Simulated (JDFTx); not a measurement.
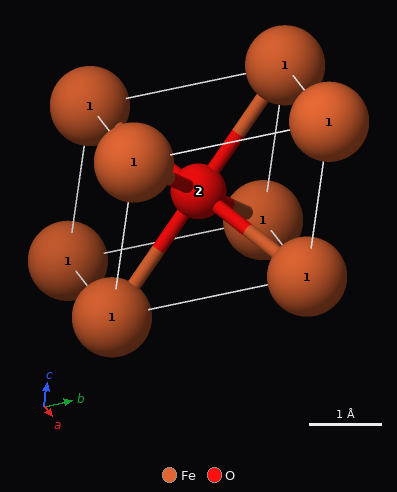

**Figure 1.** The starting structure (ball-and-stick view of the reduced cell, seen slightly off an axis; atoms are numbered from 1 in the order of the input). An atom can appear more than once, as a periodic image. Near neighbours in the periodic cell (some may lie outside the picture): Fe has 6 O at 2.16 Å; O has 6 Fe at 2.16 Å.

# Geometry relaxation, with input and output: FeO (part 1 of 3)

The run: geometry relaxation of FeO (R-3m, 2 atoms in the cell). Method and program: Kohn-Sham DFT of a periodic cell, PBEsol, PseudoDojo-SR-PBE-0.5-standard, spin-polarised (JDFTx 1.7.0 (patched build)).

The structure derives from an entry of the Crystallography Open Database.

## Output
```
*************** JDFTx 1.7.0 (patched build) ***************

Input parsed successfully to the following command list (including defaults):
[... the input with its defaults ...]

---------- Setting up symmetries ----------

Non-trivial transmission matrix:
[   1   0   0  ]
[  -1   1   0  ]
[   0  -1   1  ]
with reduced lattice vectors:
[      5.740311     -2.870156      0.000000  ]
[      0.000000      4.971255     -3.314170  ]
[      0.000000      0.000000      4.761311  ]

Found 12 point-group symmetries of the bravais lattice
Found 12 space-group symmetries with basis
Applied RMS atom displacement 0 bohrs to make symmetries exact.

---------- Initializing the Grid ----------
R =
[      2.87016     -2.87016            0  ]
[      1.65709      1.65709     -3.31417  ]
[      4.76131      4.76131      4.76131  ]
unit cell volume = 135.871
G =
[    1.09457   0.631952   0.439878  ]
[   -1.09457   0.631952   0.439878  ]
[ -1.75856e-17    -1.2639   0.439878  ]
Minimum fftbox size, Smin = [  52  52  52  ]
Chosen fftbox size, S = [  54  54  54  ]

---------- Initializing tighter grid for wavefunction operations ----------
R =
[      2.87016     -2.87016            0  ]
[      1.65709      1.65709     -3.31417  ]
[      4.76131      4.76131      4.76131  ]
unit cell volume = 135.871
G =
[    1.09457   0.631952   0.439878  ]
[   -1.09457   0.631952   0.439878  ]
[ -1.75856e-17    -1.2639   0.439878  ]
Minimum fftbox size, Smin = [  36  36  36  ]
Chosen fftbox size, S = [  36  36  36  ]

---------- Exchange Correlation functional ----------
Initalized PBEsol GGA exchange.
Initalized PBEsol GGA correlation.

---------- Setting up pseudopotentials ----------
Width of ionic core gaussian charges (only for fluid interactions / plotting) set to 0

Reading pseudopotential file 'pseudo/Fe.upf':
  'Fe' pseudopotential, 'PBE' functional
  Generated using ONCVPSP code by D. R. Hamann
  16 valence electrons, 4 orbitals, 6 projectors, 1001 radial grid points, with lMax = 2
    3S    l: 0   occupation:  2.0   eigenvalue: -3.455091
    3P    l: 1   occupation:  6.0   eigenvalue: -2.206534
    3D    l: 2   occupation:  6.0   eigenvalue: -0.275801
    4S    l: 0   occupation:  2.0   eigenvalue: -0.194482
  Core radius for overlap checks: 1.56 bohrs.

Reading pseudopotential file 'pseudo/O.upf':
  'O' pseudopotential, 'PBE' functional
  Generated using ONCVPSP code by D. R. Hamann
  6 valence electrons, 2 orbitals, 5 projectors, 936 radial grid points, with lMax = 2
    2S    l: 0   occupation:  2.0   eigenvalue: -0.880572
    2P    l: 1   occupation:  4.0   eigenvalue: -0.331869
  Core radius for overlap checks: 1.39 bohrs.

Initialized 2 species with 2 total atoms.

Folded 1 k-points by 4x4x4 to 64 k-points.

---------- Setting up k-points, bands, fillings ----------
Reduced to 13 k-points under symmetry.
Computing the number of bands and number of electrons
Calculating initial fillings.
nElectrons:  22.000000   nBands: 19   nStates: 26

----- Setting up reduced wavefunction bases (one per k-point) -----
average nbasis = 1957.828 , ideal nbasis = 1959.029

---------- Setting up ewald sum ----------
Optimum gaussian width for ewald sums = 1.854882 bohr.
Real space sum over 1331 unit cells with max indices [  5  5  5  ]
Reciprocal space sum over 2197 terms with max indices [  6  6  6  ]

---------- Allocating electronic variables ----------
Initializing wave functions:  linear combination of atomic orbitals
Note: number of bands (19) exceeds available atomic orbitals (14)
Fe (M=3) pseudo-atom majority spin occupations:   s ( 1 0.5 )  p ( 3 )  d ( 5 )
Fe (M=3) pseudo-atom minority spin occupations:   s ( 1 0 )  p ( 3 )  d ( 2.5 )
O pseudo-atom occupations:   s ( 2 )  p ( 4 )
	FillingsUpdate:  mu: +1.170347682  nElectrons: 22.000000  magneticMoment: [ Abs: 0.28960  Tot: +0.28125 ]
LCAOMinimize: Iter:   0  F: -127.3537435056016562  |grad|_K:  4.182e-02  alpha:  1.000e+00
	FillingsUpdate:  mu: +1.052610921  nElectrons: 22.000000  magneticMoment: [ Abs: 0.41060  Tot: +0.41060 ]
LCAOMinimize: Iter:   1  F: -134.4023477260953143  |grad|_K:  6.744e-02  alpha:  3.071e-01  linmin: -1.710e-01  cgtest:  2.494e-01
LCAOMinimize: 	Step increased F by 5.078646e+00, reducing alpha to 1.141965e-02.
[... 28 lines of inner loops ...]
LCAOMinimize: Iter:  11  F: -137.7919056114040188  |grad|_K:  3.597e-06  alpha:  8.586e-01  linmin:  5.965e-05  cgtest: -4.327e-03
	FillingsUpdate:  mu: +0.543227119  nElectrons: 22.000000  magneticMoment: [ Abs: 4.03764  Tot: +4.03065 ]
LCAOMinimize: Iter:  12  F: -137.7919056336517940  |grad|_K:  1.043e-06  alpha:  3.653e-01  linmin: -8.351e-04  cgtest:  2.298e-02
LCAOMinimize: Converged (|Delta F|<1.000000e-06 for 2 iters).

--------- Lattice Minimization ---------

-------- Electronic minimization -----------
Will mix electronic density at each iteration.
	FillingsUpdate:  mu: +0.543227119  nElectrons: 22.000000  magneticMoment: [ Abs: 4.03764  Tot: +4.03065 ]
	FillingsUpdate:  mu: +0.538990922  nElectrons: 22.000000  magneticMoment: [ Abs: 4.03764  Tot: +4.03065 ]
SCF: Cycle:  0   F: -137.817759409625950   dF: -2.585e-02   |Residual|: 6.674e-02   |deigs|: 8.553e-02
	FillingsUpdate:  mu: +0.530507946  nElectrons: 22.000000  magneticMoment: [ Abs: 4.04163  Tot: +4.03076 ]
SCF: Cycle:  1   F: -137.819979868294553   dF: -2.220e-03   |Residual|: 1.486e-02   |deigs|: 1.155e-02
	FillingsUpdate:  mu: +0.528324026  nElectrons: 22.000000  magneticMoment: [ Abs: 4.04120  Tot: +4.03014 ]
SCF: Cycle:  2   F: -137.820040519608398   dF: -6.065e-05   |Residual|: 7.770e-03   |deigs|: 2.790e-03
	FillingsUpdate:  mu: +0.529319491  nElectrons: 22.000000  magneticMoment: [ Abs: 4.03984  Tot: +4.02792 ]
SCF: Cycle:  3   F: -137.820074977986394   dF: -3.446e-05   |Residual|: 3.093e-03   |deigs|: 1.118e-03
	FillingsUpdate:  mu: +0.529686377  nElectrons: 22.000000  magneticMoment: [ Abs: 4.04207  Tot: +4.02950 ]
SCF: Cycle:  4   F: -137.820076275321668   dF: -1.297e-06   |Residual|: 1.176e-03   |deigs|: 4.547e-04
	FillingsUpdate:  mu: +0.529651338  nElectrons: 22.000000  magneticMoment: [ Abs: 4.04161  Tot: +4.02915 ]
SCF: Cycle:  5   F: -137.820076433228763   dF: -1.579e-07   |Residual|: 3.995e-04   |deigs|: 2.100e-04
	FillingsUpdate:  mu: +0.529624003  nElectrons: 22.000000  magneticMoment: [ Abs: 4.04129  Tot: +4.02898 ]
SCF: Cycle:  6   F: -137.820076460616889   dF: -2.739e-08   |Residual|: 1.269e-04   |deigs|: 3.040e-04
	FillingsUpdate:  mu: +0.529643088  nElectrons: 22.000000  magneticMoment: [ Abs: 4.04129  Tot: +4.02899 ]
SCF: Cycle:  7   F: -137.820076466372569   dF: -5.756e-09   |Residual|: 6.872e-05   |deigs|: 2.348e-04
	FillingsUpdate:  mu: +0.529640574  nElectrons: 22.000000  magneticMoment: [ Abs: 4.04130  Tot: +4.02898 ]
SCF: Cycle:  8   F: -137.820076468210686   dF: -1.838e-09   |Residual|: 2.071e-05   |deigs|: 2.542e-04
	FillingsUpdate:  mu: +0.529640721  nElectrons: 22.000000  magneticMoment: [ Abs: 4.04130  Tot: +4.02899 ]
SCF: Cycle:  9   F: -137.820076468455824   dF: -2.451e-10   |Residual|: 1.087e-05   |deigs|: 2.757e-04
	FillingsUpdate:  mu: +0.529640508  nElectrons: 22.000000  magneticMoment: [ Abs: 4.04129  Tot: +4.02899 ]
SCF: Cycle: 10   F: -137.820076468533387   dF: -7.756e-11   |Residual|: 4.542e-06   |deigs|: 2.963e-04
SCF: Converged (|Delta E|<1.000000e-09 for 2 iters).

Setting wave functions to eigenvectors of Hamiltonian
# Lattice vectors:
R =
[      2.87016     -2.87016            0  ]
[      1.65709      1.65709     -3.31417  ]
[      4.76131      4.76131      4.76131  ]
unit cell volume = 135.871

# Strain tensor in Cartesian coordinates:
[            0            0            0  ]
[            0            0            0  ]
[            0            0            0  ]

# Stress tensor in Cartesian coordinates [Eh/a0^3]:
[  0.000299811            0            0  ]
[            0  0.000299811            0  ]
[            0            0  0.000344741  ]

# Ionic positions in lattice coordinates:
ion Fe   0.000000000000000   0.000000000000000   0.000000000000000 1
ion O   0.500000000000000   0.500000000000000   0.500000000000000 1

# Forces in Cartesian coordinates:
force Fe  -0.000000000000000   0.000000000000000   0.000000000000000 1
force O  -0.000000000000000  -0.000000000000000  -0.000000000000000 1

# Energy components:
   Eewald =      -94.8452022217223032
       EH =       37.4808874535476662
     Eloc =     -121.6442255798010166
      Enl =       -9.6466254142353058
      Exc =      -21.7384849134520763
 Exc_core =        3.8085541899837434
       KE =       68.7655439242648612
-------------------------------------
     Etot =     -137.8195525614144685
       TS =        0.0005239071189148
-------------------------------------
        F =     -137.8200764685333866

LatticeMinimize: Iter:   0  F: -137.820076468533387  |grad|_K:  1.444e-02

#--- Lowdin population analysis ---
# oxidation-state Fe +1.147
# magnetic-moments Fe +3.643
# oxidation-state O -1.008
# magnetic-moments O +0.396

-------- Electronic minimization -----------
Will mix electronic density at each iteration.
	FillingsUpdate:  mu: +0.529640508  nElectrons: 22.000000  magneticMoment: [ Abs: 4.02171  Tot: +4.00946 ]
	FillingsUpdate:  mu: +0.533317597  nElectrons: 22.000000  magneticMoment: [ Abs: 4.04133  Tot: +4.02899 ]
SCF: Cycle:  0   F: -137.820257878292608   dF: +1.176e-05   |Residual|: 3.631e-03   |deigs|: 4.514e-04
	FillingsUpdate:  mu: +0.532770655  nElectrons: 22.000000  magneticMoment: [ Abs: 4.04069  Tot: +4.02827 ]
SCF: Cycle:  1   F: -137.820270592065469   dF: -1.271e-05   |Residual|: 2.254e-03   |deigs|: 1.070e-03
	FillingsUpdate:  mu: +0.533006594  nElectrons: 22.000000  magneticMoment: [ Abs: 4.03979  Tot: +4.02728 ]
SCF: Cycle:  2   F: -137.820275764919160   dF: -5.173e-06   |Residual|: 2.226e-04   |deigs|: 8.847e-04
	FillingsUpdate:  mu: +0.533036374  nElectrons: 22.000000  magneticMoment: [ Abs: 4.03996  Tot: +4.02750 ]
SCF: Cycle:  3   F: -137.820275819878418   dF: -5.496e-08   |Residual|: 7.158e-05   |deigs|: 3.367e-04
	FillingsUpdate:  mu: +0.533035371  nElectrons: 22.000000  magneticMoment: [ Abs: 4.03998  Tot: +4.02751 ]
SCF: Cycle:  4   F: -137.820275824023696   dF: -4.145e-09   |Residual|: 4.443e-05   |deigs|: 1.507e-04
	FillingsUpdate:  mu: +0.533031312  nElectrons: 22.000000  magneticMoment: [ Abs: 4.03996  Tot: +4.02749 ]
SCF: Cycle:  5   F: -137.820275825366878   dF: -1.343e-09   |Residual|: 1.444e-05   |deigs|: 1.469e-04
	FillingsUpdate:  mu: +0.533030722  nElectrons: 22.000000  magneticMoment: [ Abs: 4.03995  Tot: +4.02748 ]
SCF: Cycle:  6   F: -137.820275825590500   dF: -2.236e-10   |Residual|: 4.128e-06   |deigs|: 9.634e-05
	FillingsUpdate:  mu: +0.533031341  nElectrons: 22.000000  magneticMoment: [ Abs: 4.03995  Tot: +4.02749 ]
SCF: Cycle:  7   F: -137.820275825660588   dF: -7.009e-11   |Residual|: 4.067e-06   |deigs|: 1.593e-04
SCF: Converged (|Delta E|<1.000000e-09 for 2 iters).

Setting wave functions to eigenvectors of Hamiltonian
LatticeMinimize: 	Wolfe criterion not satisfied: alpha: 1  (E-E0)/|gdotd0|: -0.955749  gdotd/gdotd0: 0.909789 (taking cubic step)

-------- Electronic minimization -----------
Will mix electronic density at each iteration.
	FillingsUpdate:  mu: +0.533031341  nElectrons: 22.000000  magneticMoment: [ Abs: 4.00086  Tot: +3.98851 ]
	FillingsUpdate:  mu: +0.540435152  nElectrons: 22.000000  magneticMoment: [ Abs: 4.04001  Tot: +4.02749 ]
SCF: Cycle:  0   F: -137.820549293854924   dF: +4.367e-05   |Residual|: 7.281e-03   |deigs|: 1.287e-04
	FillingsUpdate:  mu: +0.539382225  nElectrons: 22.000000  magneticMoment: [ Abs: 4.03781  Tot: +4.02492 ]
SCF: Cycle:  1   F: -137.820593383267010   dF: -4.409e-05   |Residual|: 4.850e-03   |deigs|: 1.281e-03
	FillingsUpdate:  mu: +0.539883414  nElectrons: 22.000000  magneticMoment: [ Abs: 4.03453  Tot: +4.02117 ]
SCF: Cycle:  2   F: -137.820618843318016   dF: -2.546e-05   |Residual|: 4.224e-04   |deigs|: 6.047e-04
	FillingsUpdate:  mu: +0.539946879  nElectrons: 22.000000  magneticMoment: [ Abs: 4.03514  Tot: +4.02192 ]
SCF: Cycle:  3   F: -137.820619051078296   dF: -2.078e-07   |Residual|: 1.568e-04   |deigs|: 5.725e-05
	FillingsUpdate:  mu: +0.539945176  nElectrons: 22.000000  magneticMoment: [ Abs: 4.03524  Tot: +4.02198 ]
SCF: Cycle:  4   F: -137.820619071818641   dF: -2.074e-08   |Residual|: 1.019e-04   |deigs|: 6.461e-06
	FillingsUpdate:  mu: +0.539936345  nElectrons: 22.000000  magneticMoment: [ Abs: 4.03519  Tot: +4.02193 ]
SCF: Cycle:  5   F: -137.820619080551467   dF: -8.733e-09   |Residual|: 4.175e-05   |deigs|: 1.124e-05
	FillingsUpdate:  mu: +0.539934118  nElectrons: 22.000000  magneticMoment: [ Abs: 4.03517  Tot: +4.02191 ]
SCF: Cycle:  6   F: -137.820619081780762   dF: -1.229e-09   |Residual|: 1.334e-05   |deigs|: 5.576e-06
	FillingsUpdate:  mu: +0.539936726  nElectrons: 22.000000  magneticMoment: [ Abs: 4.03518  Tot: +4.02191 ]
SCF: Cycle:  7   F: -137.820619082243695   dF: -4.629e-10   |Residual|: 1.264e-05   |deigs|: 6.259e-06
	FillingsUpdate:  mu: +0.539935960  nElectrons: 22.000000  magneticMoment: [ Abs: 4.03518  Tot: +4.02191 ]
SCF: Cycle:  8   F: -137.820619082351413   dF: -1.077e-10   |Residual|: 5.315e-06   |deigs|: 2.705e-06
SCF: Converged (|Delta E|<1.000000e-09 for 2 iters).

Setting wave functions to eigenvectors of Hamiltonian
# Lattice vectors:
R =
[       2.8569      -2.8569            0  ]
[      1.64943      1.64943     -3.29886  ]
[      4.73603      4.73603      4.73603  ]
unit cell volume = 133.904

# Strain tensor in Cartesian coordinates:
[  -0.00461917            0            0  ]
[            0  -0.00461917            0  ]
[            0            0  -0.00531059  ]

# Stress tensor in Cartesian coordinates [Eh/a0^3]:
[  0.000219848            0            0  ]
[            0  0.000219848            0  ]
[            0            0  0.000262371  ]

# Ionic positions in lattice coordinates:
ion Fe   0.000000000000000   0.000000000000000   0.000000000000000 1
ion O   0.500000000000000   0.500000000000000   0.500000000000000 1

# Forces in Cartesian coordinates:
force Fe  -0.000000000000000  -0.000000000000000  -0.000000000000000 1
force O  -0.000000000000000   0.000000000000000   0.000000000000000 1

# Energy components:
   Eewald =      -95.3073893242181498
       EH =       37.2309453792925424
     Eloc =     -120.9499869392584515
      Enl =       -9.6543031722487598
      Exc =      -21.7487741246352577
 Exc_core =        3.8085542545977984
       KE =       68.8008586000240285
-------------------------------------
     Etot =     -137.8200953264462214
       TS =        0.0005237559051921
-------------------------------------
        F =     -137.8206190823514135

LatticeMinimize: Iter:   1  F: -137.820619082351413  |grad|_K:  1.060e-02  alpha:  3.000e+00  linmin: -9.998e-01

#--- Lowdin population analysis ---
# oxidation-state Fe +1.145
# magnetic-moments Fe +3.634
# oxidation-state O -1.006
# magnetic-moments O +0.399

-------- Electronic minimization -----------
Will mix electronic density at each iteration.
	FillingsUpdate:  mu: +0.539935960  nElectrons: 22.000000  magneticMoment: [ Abs: 3.88182  Tot: +3.86906 ]
	FillingsUpdate:  mu: +0.569993525  nElectrons: 22.000000  magneticMoment: [ Abs: 4.03540  Tot: +4.02191 ]
SCF: Cycle:  0   F: -137.820277821207611   dF: +5.273e-04   |Residual|: 2.803e-02   |deigs|: 2.160e-04
	FillingsUpdate:  mu: +0.565995453  nElectrons: 22.000000  magneticMoment: [ Abs: 4.01959  Tot: +4.00304 ]
SCF: Cycle:  1   F: -137.820985060907617   dF: -7.072e-04   |Residual|: 1.611e-02   |deigs|: 4.753e-03
	FillingsUpdate:  mu: +0.567766604  nElectrons: 22.000000  magneticMoment: [ Abs: 4.01409  Tot: +3.99784 ]
SCF: Cycle:  2   F: -137.821250488363091   dF: -2.654e-04   |Residual|: 1.225e-03   |deigs|: 2.025e-03
	FillingsUpdate:  mu: +0.567935614  nElectrons: 22.000000  magneticMoment: [ Abs: 4.01501  Tot: +3.99875 ]
SCF: Cycle:  3   F: -137.821251760742172   dF: -1.272e-06   |Residual|: 5.731e-04   |deigs|: 1.754e-04
	FillingsUpdate:  mu: +0.567950485  nElectrons: 22.000000  magneticMoment: [ Abs: 4.01515  Tot: +3.99869 ]
SCF: Cycle:  4   F: -137.821251864744966   dF: -1.040e-07   |Residual|: 3.269e-04   |deigs|: 1.347e-05
	FillingsUpdate:  mu: +0.567942596  nElectrons: 22.000000  magneticMoment: [ Abs: 4.01512  Tot: +3.99863 ]
SCF: Cycle:  5   F: -137.821251901586379   dF: -3.684e-08   |Residual|: 6.917e-05   |deigs|: 2.089e-05
	FillingsUpdate:  mu: +0.567947415  nElectrons: 22.000000  magneticMoment: [ Abs: 4.01512  Tot: +3.99865 ]
SCF: Cycle:  6   F: -137.821251910066707   dF: -8.480e-09   |Residual|: 4.080e-05   |deigs|: 4.251e-06
	FillingsUpdate:  mu: +0.567946786  nElectrons: 22.000000  magneticMoment: [ Abs: 4.01513  Tot: +3.99866 ]
SCF: Cycle:  7   F: -137.821251912618663   dF: -2.552e-09   |Residual|: 2.427e-05   |deigs|: 1.668e-06
	FillingsUpdate:  mu: +0.567944296  nElectrons: 22.000000  magneticMoment: [ Abs: 4.01512  Tot: +3.99865 ]
SCF: Cycle:  8   F: -137.821251913432235   dF: -8.136e-10   |Residual|: 7.729e-06   |deigs|: 2.515e-06
	FillingsUpdate:  mu: +0.567944405  nElectrons: 22.000000  magneticMoment: [ Abs: 4.01512  Tot: +3.99865 ]
SCF: Cycle:  9   F: -137.821251913570762   dF: -1.385e-10   |Residual|: 4.525e-06   |deigs|: 5.016e-07
SCF: Converged (|Delta E|<1.000000e-09 for 2 iters).

Setting wave functions to eigenvectors of Hamiltonian
# Lattice vectors:
R =
[      2.82253     -2.82253            0  ]
[      1.62959      1.62959     -3.25918  ]
[      4.66766      4.66766      4.66766  ]
unit cell volume = 128.815

# Strain tensor in Cartesian coordinates:
[   -0.0165938            0            0  ]
[            0   -0.0165938            0  ]
[            0            0   -0.0196686  ]

# Stress tensor in Cartesian coordinates [Eh/a0^3]:
[ -1.36612e-05            0            0  ]
[            0 -1.36612e-05            0  ]
[            0            0  2.10655e-05  ]

# Ionic positions in lattice coordinates:
ion Fe   0.000000000000000   0.000000000000000   0.000000000000000 1
ion O   0.500000000000000   0.500000000000000   0.500000000000000 1

# Forces in Cartesian coordinates:
force Fe   0.000000000000000   0.000000000000000  -0.000000000000000 1
force O  -0.000000000000000   0.000000000000000  -0.000000000000000 1

# Energy components:
   Eewald =      -96.5462194985130964
       EH =       36.5696019474544016
     Eloc =     -119.0999464712718492
      Enl =       -9.6770737364064576
      Exc =      -21.7770507719229087
 Exc_core =        3.8085542808174817
       KE =       68.9013718198145995
-------------------------------------
     Etot =     -137.8207624300278553
       TS =        0.0004894835429142
-------------------------------------
        F =     -137.8212519135707623

LatticeMinimize: Iter:   2  F: -137.821251913570762  |grad|_K:  7.162e-04  alpha:  1.000e+00  linmin:  3.861e-02

#--- Lowdin population analysis ---
# oxidation-state Fe +1.140
# magnetic-moments Fe +3.607
# oxidation-state O -1.002
# magnetic-moments O +0.404
```

The command was `jdftx -c 1 -i FeO.in -o FeO.out`.
